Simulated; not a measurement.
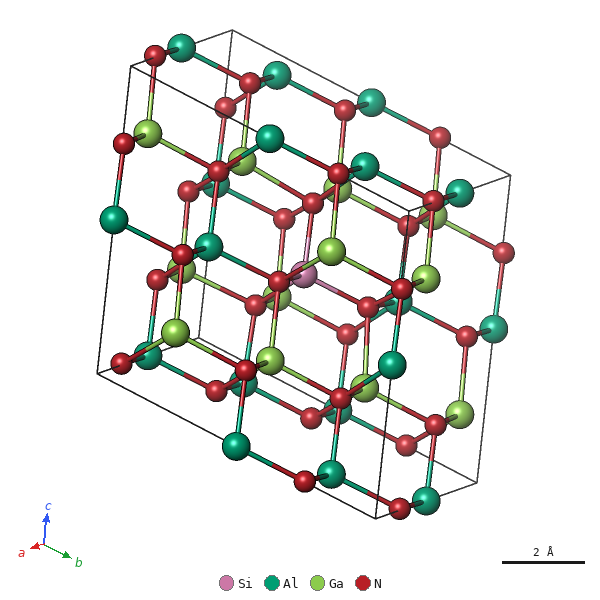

The crystal in a ball-and-stick representation, seen slightly off an axis. The supercell is drawn as a box. The host is AlGaN2, in a cell of 32 sites, and the cell carries a charge of -1.

**Spot the defect.**

Silicon on an aluminium site (a substitutional impurity). It is bonded to four N in a tetrahedral arrangement at about 1.8 Å.

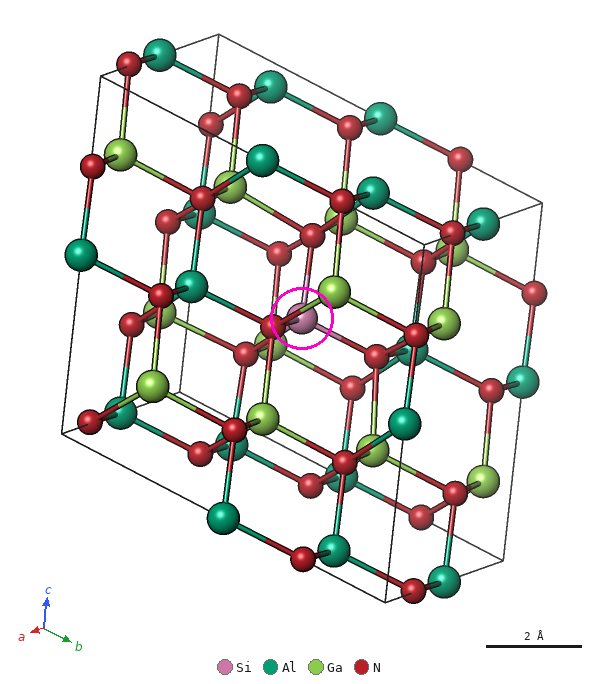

The same cell with a ring at the defect's site.

The atoms were relaxed in the host's cell with the program, DFT PBE, scalar-relativistic, plane waves, PAW.

The PBE relaxation behind this needed 32 s (wall time) on 4 threads of Intel Xeon Platinum 8375C (Ice Lake). Shared machine; development build.
